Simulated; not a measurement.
## Run report: SiC$_{12}$, geometry relaxation (part 1 of 2)

The run: geometry relaxation of SiC$_{12}$ (slab, 13 atoms in the cell). Method and program: DFT, PBE, plane waves, PAW, PAW set soft_1, no spin polarisation.

The structure derives from a Materials Project entry. Some settings of this run were made unusual or wrong on purpose. The input holds or restrains some coordinates. Figures and captions count atoms from 1; the log counts them from 0 in places.

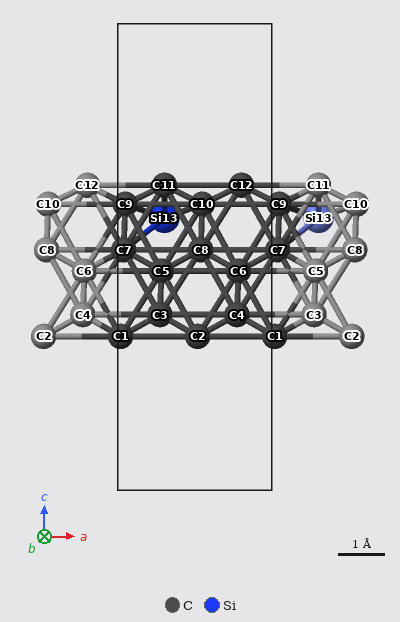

**Figure 1.** The structure as given in the input (ball-and-stick view of the cell of the calculation, with the vacuum cut short, along the b axis; neighbours outside the cell are drawn fainter; atoms are numbered from 1 in the order of the input). An atom can appear more than once, as a periodic image.

### Input
```yaml
crystal:
  lattice:
    - [3.45288374, 0.0, 0.0]
    - [-0.86322094, 6.15011577, 0.0]
    - [0.0, 0.0, 14.20350003]
  atoms:
    - { symbol: C, position: [0.0197005045, 0.0788020181, 0.1971345087] }
    - { symbol: C, position: [0.5197005045, 0.0788020181, 0.1971345087] }
    - { symbol: C, position: [0.2746256306, 0.0985025226, 0.2311704171] }
    - { symbol: C, position: [0.7746256306, 0.0985025226, 0.2311704171] }
    - { symbol: C, position: [0.2844758829, 0.1379035317, 0.2992422339] }
    - { symbol: C, position: [0.7844758829, 0.1379035317, 0.2992422339] }
    - { symbol: C, position: [0.0392966974, 0.1571967136, 0.3324023517] }
    - { symbol: C, position: [0.5392966974, 0.1571967136, 0.3324023517] }
    - { symbol: C, position: [0.0496769426, 0.1987212268, 0.4035397394] }
    - { symbol: C, position: [0.5496769426, 0.1987212268, 0.4035397394] }
    - { symbol: C, position: [0.3040736089, 0.2163107297, 0.4332382875] }
    - { symbol: C, position: [0.8040736089, 0.2163107297, 0.4332382875] }
    - { symbol: Si, position: [0.3040736089, 0.4663107297, 0.3822920052] }
basis:
  ecutwfc: 420
kpoints:
  mp_grid: { grid: [6, 3, 1] }
hamiltonian:
  xc: pbe
  pseudopotentials: { kind: paw, paw: { folder: soft_1 } }
scf:
  occupations: { method: gaussian, width: 0.1 }
  max_iter: 80
output:
  forces: true
  eigenvalues: true
relax:
  adjacent_minimum: "off"
  f_tol: 0.025
  max_steps: 16
  constraints:
    - { sites: [0, 1, 2, 3, 4, 5, 6, 7, 8, 9, 10, 11] }
    - { sites: [12], fix: xy }
efield:
  axis: 3
  dipole_correction: true
  ramp_width: 0.04
```

Launch command:
```bash
dft run input.yaml --threads 4 --pin off --max-ram 12288MiB --backend cpu --events-out ev --progress --plain --runs-dir out
```

### Output
```
The last accepted step is kept in [file] (removed where the run ends without a failure and the disk answers)
Engine: dft, aarch64-unknown-linux-gnu
Pseudopotentials: kind: paw
Pseudopotential: C, paw, valence charge 4, recommended cutoff 420 eV (normal), [file]
Pseudopotential: Si, paw, valence charge 4, recommended cutoff 420 eV (normal), [file]
Functional definition: PBE
  parameter kappa = 0.804
  parameter beta = 0.06672455060314922
  exchange = pbe_x(kappa = kappa, mu = beta*pi^2/3)
  correlation = pbe_c(beta = beta)
Crystal: 13 atoms, lattice volume = 301.620 Å³
Basis set: ecut = 420 eV, 5905 PW (Γ), exchange–correlation on 48×90×192 points (8 copies of the dense FFT grid, shifted against one another)
Bands: 39, of which v1, the nominal top of the filled ones, is band 26 counted from 1 (25 counted from 0)
Symmetry: 1 space group operations
Space group: P1 (ITA 1), of the structure as read, at distance tolerance 6.7e-5 Å
k-points: 10 of 18 (time reversal used)
Non-local potential: C, projectors of the file, l = 0: 2, l = 1: 2, l = 2: 1
Non-local potential: Si, projectors of the file, l = 0: 2, l = 1: 2, l = 2: 1
PAW form: soft (Blöchl's): semilocal exchange-correlation on the pseudo side does not see the compensation charge
PAW one-centre angular grid: C, 110 points (default); XC on 64 Gauss nodes
PAW one-centre angular grid: Si, 110 points (default); XC on 64 Gauss nodes
Initial density: superposition of atomic densities (neutral atoms: chi_scale 0, normalization atom)
Initial wavefunctions: pseudopotential atomic-orbital guess
Functional: x = pbe(κ = 0.804, μ = 0.2195149727645171), c = pbe(β = 0.06672455060314922)
SCF iter   1: F=—  HF=-3557.022333 eV  |F-HF|=—  |Δ(HF+E_count)|=         —  Δρ=2.42e-1  dr2=2.51e2  ethr=3.10e-3  p=-0.000 e·Å  D=-6.55e-8 V/Å  ΔV_dip=0.00 eV  dr2_dipole=1.74e-2  V_vac-E_F(+/−)=12.78/12.78 eV  ⟨swp⟩=12.1  Hψ=3056  notcnv=0  defer=28
efield: sawtooth ramp at fractional position 0.7952 (placed from the atoms, in the widest stretch of the axis that holds none; the zero of the levels goes with the place), width 0.0400; the density the first Hamiltonian is built on has a dipole p = -0.000 e·Å; the dipole correction subtracts the counter field D = -6.55e-8 V/Å, which shifts the + side's vacuum level by +0.00 eV against the − side's; the planar-averaged density in the ramp window peaks in size at 1.1e-5 e/Å³
preconditioner: auto → LDOS  [metal: Δε(μ)=0.011 eV  Ē_g=13.045 eV  σ=0.100 eV  W_gap=0.06  n_scr=34 (ndim 8)  ℏωp=8.5 eV  f_vac=0.597  D(μ)=4.71/eV (n_scr^D=20)  β→1.0]
SCF iter   2: F=—  HF=-3658.420370 eV  |F-HF|=—  |Δ(HF+E_count)|=    1.01e2  Δρ=3.22e-1  dr2=1.20e3  ethr=3.10e-3  p=2.018 e·Å  D=1.21e0 V/Å  ΔV_dip=-17.20 eV  dr2_dipole=1.76e2  V_vac-E_F(+/−)=-2.06/15.14 eV  ⟨swp⟩=19.1  Hψ=4465  notcnv=0  defer=79  recentre
SCF iter   3: F=—  HF=-3496.919930 eV  |F-HF|=—  |Δ(HF+E_count)|=    1.62e2  Δρ=1.24e-1  dr2=1.07e2  ethr=3.10e-3  p=-0.200 e·Å  D=-1.20e-1 V/Å  ΔV_dip=1.71 eV  dr2_dipole=1.89e1  V_vac-E_F(+/−)=10.25/8.42 eV  ⟨swp⟩=11.8  Hψ=3270  notcnv=0  defer=61
SCF iter   4: F=—  HF=-3480.688247 eV  |F-HF|=—  |Δ(HF+E_count)|=    1.62e1  Δρ=5.18e-2  dr2=1.88e1  ethr=3.10e-3  p=-0.592 e·Å  D=-3.55e-1 V/Å  ΔV_dip=5.04 eV  dr2_dipole=1.85e-1  V_vac-E_F(+/−)=11.74/6.74 eV  ⟨swp⟩=8.1  Hψ=1376  notcnv=0  defer=67
SCF iter   5: F=—  HF=-3477.854078 eV  |F-HF|=—  |Δ(HF+E_count)|=    2.83e0  Δρ=3.28e-2  dr2=7.26e0  ethr=3.10e-3  p=-0.302 e·Å  D=-1.81e-1 V/Å  ΔV_dip=2.58 eV  dr2_dipole=1.29e-1  V_vac-E_F(+/−)=8.22/5.66 eV  ⟨swp⟩=7.8  Hψ=1160  notcnv=0  defer=58
SCF iter   6: F=—  HF=-3476.813757 eV  |F-HF|=—  |Δ(HF+E_count)|=    1.04e0  Δρ=1.99e-2  dr2=2.19e0  ethr=3.10e-3  p=0.030 e·Å  D=1.78e-2 V/Å  ΔV_dip=-0.25 eV  dr2_dipole=2.28e-1  V_vac-E_F(+/−)=4.92/5.18 eV  ⟨swp⟩=8.1  Hψ=1081  notcnv=0  defer=57
SCF iter   7: F=—  HF=-3476.660733 eV  |F-HF|=—  |Δ(HF+E_count)|=   1.53e-1  Δρ=1.12e-2  dr2=5.66e-1  ethr=3.10e-3  p=0.015 e·Å  D=8.77e-3 V/Å  ΔV_dip=-0.12 eV  dr2_dipole=1.21e-2  V_vac-E_F(+/−)=4.67/4.79 eV  ⟨swp⟩=3.5  Hψ=537  notcnv=0  defer=53
SCF iter   8: F=—  HF=-3476.609903 eV  |F-HF|=—  |Δ(HF+E_count)|=   5.08e-2  Δρ=4.77e-3  dr2=5.47e-2  ethr=1.09e-3  p=0.056 e·Å  D=3.34e-2 V/Å  ΔV_dip=-0.48 eV  dr2_dipole=5.10e-3  V_vac-E_F(+/−)=4.05/4.52 eV  ⟨swp⟩=5.7  Hψ=601  notcnv=0  defer=54
SCF iter   9: F=—  HF=-3476.609147 eV  |F-HF|=—  |Δ(HF+E_count)|=   7.55e-4  Δρ=2.16e-3  dr2=2.00e-2  ethr=1.05e-4  p=0.047 e·Å  D=2.81e-2 V/Å  ΔV_dip=-0.40 eV  dr2_dipole=5.70e-4  V_vac-E_F(+/−)=4.08/4.47 eV  ⟨swp⟩=4.3  Hψ=687  notcnv=0  defer=53
SCF iter  10: F=—  HF=-3476.608194 eV  |F-HF|=—  |Δ(HF+E_count)|=   9.53e-4  Δρ=1.13e-3  dr2=4.01e-3  ethr=3.85e-5  p=0.032 e·Å  D=1.93e-2 V/Å  ΔV_dip=-0.27 eV  dr2_dipole=4.70e-4  V_vac-E_F(+/−)=4.24/4.51 eV  ⟨swp⟩=3.2  Hψ=625  notcnv=0  defer=50
SCF iter  11: F=—  HF=-3476.608967 eV  |F-HF|=—  |Δ(HF+E_count)|=   7.73e-4  Δρ=5.07e-4  dr2=8.47e-4  ethr=7.71e-6  p=0.030 e·Å  D=1.82e-2 V/Å  ΔV_dip=-0.26 eV  dr2_dipole=1.26e-4  V_vac-E_F(+/−)=4.26/4.52 eV  ⟨swp⟩=2.9  Hψ=647  notcnv=0  defer=50
SCF iter  12: F=—  HF=-3476.609154 eV  |F-HF|=—  |Δ(HF+E_count)|=   1.86e-4  Δρ=2.42e-4  dr2=2.74e-4  ethr=1.63e-6  p=0.030 e·Å  D=1.82e-2 V/Å  ΔV_dip=-0.26 eV  dr2_dipole=4.13e-5  V_vac-E_F(+/−)=4.26/4.52 eV  ⟨swp⟩=2.8  Hψ=553  notcnv=0  defer=50
SCF iter  13: F=—  HF=-3476.609234 eV  |F-HF|=—  |Δ(HF+E_count)|=   8.01e-5  Δρ=8.99e-5  dr2=2.08e-5  ethr=5.28e-7  p=0.031 e·Å  D=1.83e-2 V/Å  ΔV_dip=-0.26 eV  dr2_dipole=1.50e-8  V_vac-E_F(+/−)=4.27/4.53 eV  ⟨swp⟩=2.2  Hψ=394  notcnv=0  defer=50
SCF iter  14: F=-3476.609258 eV  HF=-3476.609249 eV  |F-HF|=9.02e-6  |Δ(HF+E_count)|=   1.49e-5  Δρ=4.84e-5  dr2=6.25e-6  ethr=3.00e-8  p=0.031 e·Å  D=1.84e-2 V/Å  ΔV_dip=-0.26 eV  dr2_dipole=8.21e-7  V_vac-E_F(+/−)=4.27/4.53 eV  ⟨swp⟩=22.9  Hψ=3283  notcnv=0
WARN: efield: at this solve's end the planar-averaged density reaches 1.17e-5 e/Å³ inside the ramp window [0.7248, 0.9056] (bound 1e-5 e/Å³); the window's nearer edge stands 4.14 Å from this solve's nearest atom along the axis. Its work functions, free energy, forces, stress, dipole, levels and responses can be off, and this figure does not tell by how much. A short vacuum, a low `basis.ecutwfc` or `basis.ecutrho_ratio` and negative occupations (`scf.occupations.method`) can put density there. See the manual's quickstart, § The vacuum guard
SCF 1 converged in 14 iterations: F = -3476.609258 eV  dr2 = 6.25e-6
  greatest PAW one-centre occupation: 1.020 electrons in one spin orbital (limit 2), on the C atom at site 8 (counted from 0), in its partial waves of l = 1
relax step   1: F+E_penalty+E_count = -3476.60925784 eV  Δ(F+E_penalty+E_count) = +0.000e0 eV  max|allowed force component| = 9.604e-1 eV/Å  Δτ_max = 0.0000 Å  (14 SCF iters, dr2 threshold 1.56e-5 eV, accepted)
Initial density: handed on by an earlier stage of this run
Initial wavefunctions: those handed on with the density
iter 1 solved again at ethr=1.42e-5 eV; its pass at ethr=3.10e-3 eV (dr2=7.38e-3 eV) is discarded
SCF iter   1: F=—  HF=-3476.629882 eV  |F-HF|=—  |Δ(HF+E_count)|=         —  Δρ=8.88e-4  dr2=7.31e-3  ethr=1.42e-5  p=0.031 e·Å  D=1.84e-2 V/Å  ΔV_dip=-0.26 eV  dr2_dipole=1.77e-3  V_vac-E_F(+/−)=4.28/4.54 eV  ⟨swp⟩=2.0  Hψ=1073  notcnv=0  defer=72
efield: sawtooth ramp at fractional position 0.7952 (handed on by an earlier solve), width 0.0400; the density the first Hamiltonian is built on has a dipole p = 0.031 e·Å; the dipole correction subtracts the counter field D = 1.84e-2 V/Å, which shifts the + side's vacuum level by -0.26 eV against the − side's; the planar-averaged density in the ramp window peaks in size at 1.1e-5 e/Å³
preconditioner: auto → LDOS  [metal: Δε(μ)=0.022 eV  Ē_g=14.425 eV  σ=0.100 eV  W_gap=0.13  n_scr=34 (ndim 8)  ℏωp=14.5 eV  f_vac=0.634  D(μ)=7.60/eV (n_scr^D=48)  β→1.0]
SCF iter   2: F=—  HF=-3476.629334 eV  |F-HF|=—  |Δ(HF+E_count)|=   5.48e-4  Δρ=3.53e-4  dr2=5.08e-4  ethr=1.41e-5  p=0.031 e·Å  D=1.85e-2 V/Å  ΔV_dip=-0.26 eV  dr2_dipole=1.42e-5  V_vac-E_F(+/−)=4.27/4.53 eV  ⟨swp⟩=2.0  Hψ=330  notcnv=0  defer=72
SCF iter   3: F=—  HF=-3476.629358 eV  |F-HF|=—  |Δ(HF+E_count)|=   2.43e-5  Δρ=1.38e-4  dr2=2.15e-4  ethr=9.77e-7  p=0.031 e·Å  D=1.86e-2 V/Å  ΔV_dip=-0.26 eV  dr2_dipole=5.58e-5  V_vac-E_F(+/−)=4.27/4.53 eV  ⟨swp⟩=2.0  Hψ=545  notcnv=0  defer=72
SCF iter   4: F=-3476.629303 eV  HF=-3476.629352 eV  |F-HF|=4.95e-5  |Δ(HF+E_count)|=   5.73e-6  Δρ=6.87e-5  dr2=4.76e-5  ethr=1.11e-7  p=0.031 e·Å  D=1.87e-2 V/Å  ΔV_dip=-0.26 eV  dr2_dipole=1.43e-5  V_vac-E_F(+/−)=4.27/4.53 eV  ⟨swp⟩=12.0  Hψ=2268  notcnv=0
WARN: efield: at this solve's end the planar-averaged density reaches 1.18e-5 e/Å³ inside the ramp window [0.7248, 0.9056] (bound 1e-5 e/Å³); the window's nearer edge stands 4.14 Å from this solve's nearest atom along the axis. Its work functions, free energy, forces, stress, dipole, levels and responses can be off, and this figure does not tell by how much. A short vacuum, a low `basis.ecutwfc` or `basis.ecutrho_ratio` and negative occupations (`scf.occupations.method`) can put density there. See the manual's quickstart, § The vacuum guard
SCF 2 converged in 4 iterations: F = -3476.629303 eV  dr2 = 4.76e-5
relax step   2: F+E_penalty+E_count = -3476.62930270 eV  Δ(F+E_penalty+E_count) = -2.004e-2 eV  max|allowed force component| = 1.011e0 eV/Å  Δτ_max = 0.0204 Å  (4 SCF iters, dr2 threshold 5.77e-5 eV, accepted)
[... from here on the SCF iterations and repeated set-up lines of each step are left out, up to the last step ...]
SCF 3 converged in 7 iterations: F = -3476.872997 eV  dr2 = 3.17e-5
relax step   3: F+E_penalty+E_count = -3476.87299694 eV  Δ(F+E_penalty+E_count) = -2.437e-1 eV  max|allowed force component| = 1.512e0 eV/Å  Δτ_max = 0.1950 Å  (7 SCF iters, dr2 threshold 6.39e-5 eV, accepted)
SCF 4 converged in 8 iterations: F = -3477.232463 eV  dr2 = 1.33e-5
relax step   4: F+E_penalty+E_count = -3477.23246323 eV  Δ(F+E_penalty+E_count) = -3.595e-1 eV  max|allowed force component| = 2.215e0 eV/Å  Δτ_max = 0.1950 Å  (8 SCF iters, dr2 threshold 1.00e-4 eV, accepted)
SCF 5 converged in 8 iterations: F = -3477.751163 eV  dr2 = 1.87e-5
relax step   5: F+E_penalty+E_count = -3477.75116285 eV  Δ(F+E_penalty+E_count) = -5.187e-1 eV  max|allowed force component| = 3.126e0 eV/Å  Δτ_max = 0.1950 Å  (8 SCF iters, dr2 threshold 1.00e-4 eV, accepted)
SCF 6 converged in 8 iterations: F = -3478.449807 eV  dr2 = 2.69e-5
relax step   6: F+E_penalty+E_count = -3478.44980676 eV  Δ(F+E_penalty+E_count) = -6.986e-1 eV  max|allowed force component| = 4.005e0 eV/Å  Δτ_max = 0.1950 Å  (8 SCF iters, dr2 threshold 1.00e-4 eV, accepted)
SCF 7 converged in 8 iterations: F = -3479.287022 eV  dr2 = 2.60e-5
relax step   7: F+E_penalty+E_count = -3479.28702181 eV  Δ(F+E_penalty+E_count) = -8.372e-1 eV  max|allowed force component| = 4.489e0 eV/Å  Δτ_max = 0.1950 Å  (8 SCF iters, dr2 threshold 1.00e-4 eV, accepted)
SCF 8 converged in 8 iterations: F = -3480.158340 eV  dr2 = 1.74e-5
relax step   8: F+E_penalty+E_count = -3480.15834020 eV  Δ(F+E_penalty+E_count) = -8.713e-1 eV  max|allowed force component| = 4.335e0 eV/Å  Δτ_max = 0.1950 Å  (8 SCF iters, dr2 threshold 1.00e-4 eV, accepted)
SCF 9 converged in 7 iterations: F = -3480.937464 eV  dr2 = 3.74e-5
relax step   9: F+E_penalty+E_count = -3480.93746365 eV  Δ(F+E_penalty+E_count) = -7.791e-1 eV  max|allowed force component| = 3.571e0 eV/Å  Δτ_max = 0.1950 Å  (7 SCF iters, dr2 threshold 1.00e-4 eV, accepted)
SCF 10 converged in 7 iterations: F = -3481.527346 eV  dr2 = 3.00e-5
relax step  10: F+E_penalty+E_count = -3481.52734635 eV  Δ(F+E_penalty+E_count) = -5.899e-1 eV  max|allowed force component| = 2.443e0 eV/Å  Δτ_max = 0.1950 Å  (7 SCF iters, dr2 threshold 1.00e-4 eV, accepted)
SCF 11 converged in 6 iterations: F = -3481.885761 eV  dr2 = 5.35e-5
relax step  11: F+E_penalty+E_count = -3481.88576097 eV  Δ(F+E_penalty+E_count) = -3.584e-1 eV  max|allowed force component| = 1.243e0 eV/Å  Δτ_max = 0.1950 Å  (6 SCF iters, dr2 threshold 1.00e-4 eV, accepted)
SCF 12 converged in 7 iterations: F = -3482.021480 eV  dr2 = 2.25e-5
relax step  12: F+E_penalty+E_count = -3482.02148048 eV  Δ(F+E_penalty+E_count) = -1.357e-1 eV  max|allowed force component| = 1.510e-1 eV/Å  Δτ_max = 0.2000 Å  (7 SCF iters, dr2 threshold 1.00e-4 eV, accepted)
SCF 13 converged in 7 iterations: F = -3482.023861 eV  dr2 = 1.23e-6
relax step  13: F+E_penalty+E_count = -3482.02386055 eV  Δ(F+E_penalty+E_count) = -2.380e-3 eV  max|allowed force component| = 2.505e-3 eV/Å  Δτ_max = 0.0311 Å  (7 SCF iters, dr2 threshold 1.42e-6 eV, accepted)
iter 1 solved again at ethr=2.36e-9 eV; its pass at ethr=3.10e-3 eV (dr2=1.23e-6 eV) is discarded
SCF iter   1: F=—  HF=-3482.023868 eV  |F-HF|=—  |Δ(HF+E_count)|=         —  Δρ=1.81e-5  dr2=1.23e-6  ethr=2.36e-9  p=0.030 e·Å  D=1.78e-2 V/Å  ΔV_dip=-0.25 eV  dr2_dipole=7.76e-11  V_vac-E_F(+/−)=4.34/4.59 eV  ⟨swp⟩=1.0  Hψ=1020  notcnv=0
efield: sawtooth ramp at fractional position 0.8393 (handed on by an earlier solve), width 0.0400; the density the first Hamiltonian is built on has a dipole p = 0.030 e·Å; the dipole correction subtracts the counter field D = 1.78e-2 V/Å, which shifts the + side's vacuum level by -0.25 eV against the − side's; the planar-averaged density in the ramp window peaks in size at 9.7e-5 e/Å³
preconditioner: auto → LDOS  [metal: Δε(μ)=0.030 eV  Ē_g=13.711 eV  σ=0.100 eV  W_gap=0.17  n_scr=34 (ndim 8)  ℏωp=14.4 eV  f_vac=0.608  D(μ)=11.30/eV (n_scr^D=98)  β→1.0]
SCF iter   2: F=—  HF=-3482.023861 eV  |F-HF|=—  |Δ(HF+E_count)|=   6.33e-6  Δρ=1.46e-5  dr2=5.78e-7  ethr=2.36e-9  p=0.030 e·Å  D=1.79e-2 V/Å  ΔV_dip=-0.25 eV  dr2_dipole=2.83e-11  V_vac-E_F(+/−)=4.34/4.59 eV  ⟨swp⟩=2.8  Hψ=557  notcnv=0
SCF iter   3: F=—  HF=-3482.023861 eV  |F-HF|=—  |Δ(HF+E_count)|=   3.07e-8  Δρ=1.42e-5  dr2=7.11e-7  ethr=1.11e-9  p=0.030 e·Å  D=1.79e-2 V/Å  ΔV_dip=-0.25 eV  dr2_dipole=2.66e-8  V_vac-E_F(+/−)=4.34/4.59 eV  ⟨swp⟩=2.9  Hψ=543  notcnv=0
SCF iter   4: F=-3482.023861 eV  HF=-3482.023861 eV  |F-HF|=1.60e-8  |Δ(HF+E_count)|=   7.44e-8  Δρ=4.43e-6  dr2=8.31e-8  ethr=1.92e-10  p=0.030 e·Å  D=1.79e-2 V/Å  ΔV_dip=-0.25 eV  dr2_dipole=4.46e-9  V_vac-E_F(+/−)=4.34/4.59 eV  ⟨swp⟩=7.5  Hψ=1672  notcnv=0
WARN: efield: at this solve's end the planar-averaged density reaches 9.71e-5 e/Å³ inside the ramp window [0.7688, 0.9497] (bound 1e-5 e/Å³); the window's nearer edge stands 3.48 Å from this solve's nearest atom along the axis. Its work functions, free energy, forces, stress, dipole, levels and responses can be off, and this figure does not tell by how much. A short vacuum, a low `basis.ecutwfc` or `basis.ecutrho_ratio` and negative occupations (`scf.occupations.method`) can put density there. See the manual's quickstart, § The vacuum guard
SCF 14 converged in 4 iterations: F = -3482.023861 eV  dr2 = 8.31e-8
relax step  14: F+E_penalty+E_count = -3482.02386121 eV  Δ(F+E_penalty+E_count) = -6.534e-7 eV  max|allowed force component| = 2.607e-3 eV/Å  Δτ_max = 0.0000 Å  (4 SCF iters, accepted)
```

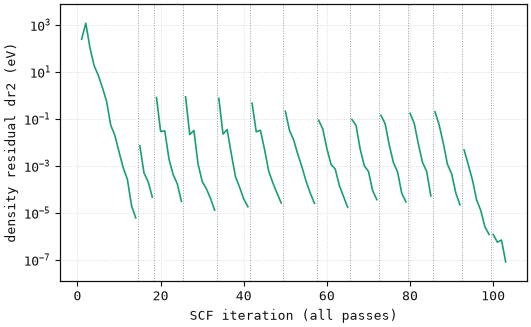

**Figure 2.** Convergence of the self-consistent field: density residual dr2 against the SCF iteration. The dotted lines part the SCF passes of the relaxation: geometry steps, rejected trials and re-solves on a re-selected basis. The 14 passes take 4 to 14 iterations each, 103 in all.

Run time: the run behind this (13 atoms in its input) took 43 s (wall time) on 4 threads of Arm Neoverse V2, with a peak memory of 0.58 GiB. The host was shared, and the program was a development build.
